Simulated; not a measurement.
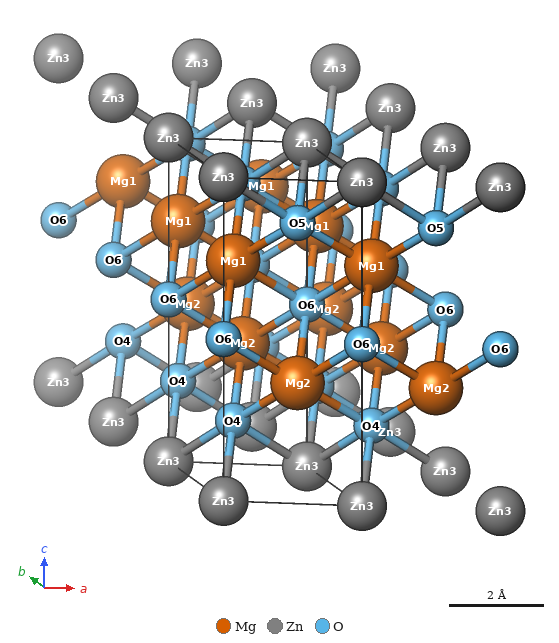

The starting point is a crystal of Mg$_{2}$ZnO$_{3}$ (built on the database structure type) at its r2SCAN-relaxed geometry. A ball-and-stick model of the cell of the calculation, repeated 2 × 3 × 1 with one cell outlined, seen slightly off an axis.

Level of theory: DFT, r2SCAN, plane waves, PAW. Settings: plane-wave cutoff 500 eV; k-point mesh 12 × 12 × 4; occupations fixed; no spin polarisation.

Change: The cell is strained by 0.0 % along c and −0.9 % across it (volume −1.7 %). The atoms were relaxed with r2SCAN under that strain, and this is a single point on that geometry.

Input
```yaml
crystal:
  lattice:
    - [2.9657791112, 0.0, 0.0]
    - [-1.4828895556, 2.5684400523, 0.0]
    - [0.0, 0.0, 7.30610513]
  atoms:
    - { symbol: Mg, position: [0.3333333333, 0.6666666667, 0.6657180237] }
    - { symbol: Mg, position: [0.6666666667, 0.3333333333, 0.3342819763] }
    - { symbol: Zn, position: [0.0, 0.0, 0.0] }
    - { symbol: O, position: [0.3333333333, 0.6666666667, 0.1720538223] }
    - { symbol: O, position: [0.6666666667, 0.3333333333, 0.8279461777] }
    - { symbol: O, position: [0.0, 0.0, 0.5] }
kpoints:
  mp_grid: { grid: [12, 12, 4] }
  band_path:
    path:
      - [0.0, 0.0, 0.0]
      - [0.5, 0.0, 0.0]
      - [0.3333333333, 0.3333333333, 0.0]
      - [0.0, 0.0, 0.5]
      - [0.5, 0.0, 0.5]
      - [0.3333333333, 0.3333333333, 0.5]
    npoints: 1
hamiltonian:
  xc: r2scan
scf:
  occupations: { method: fixed }
  n_extra_bands: 5
output:
  forces: true
  stress: true
  eigenvalues: true
```

Run as
```bash
dft run input.yaml --threads 4 --pin off --max-ram 4608MiB --backend cpu --events-out ev --progress --plain --runs-dir out
```

**What does the calculation give for the changed structure?**

The energy rises by 1.9 meV per atom. The pressure goes from 0.0 to 3.1 GPa. The principal stresses (compression positive) are 1.6 GPa along c and 3.9 GPa across it. The forces stay under 0.01 eV/Å. Among the bonded contacts that change: Mg–O 2.110 → 2.097 Å, Mg–O 2.095 → 2.082 Å, O–Zn 2.135 → 2.124 Å. The space group stays P-3m1 (No. 164).

Timing: of two timed runs behind this (r2SCAN single point; inputs of 6 atoms), the shorter needed 4.6 s of wall time and the longer 5 s, on 4 threads of Arm Neoverse V1. The hosts were shared with other jobs. The program was a development build.
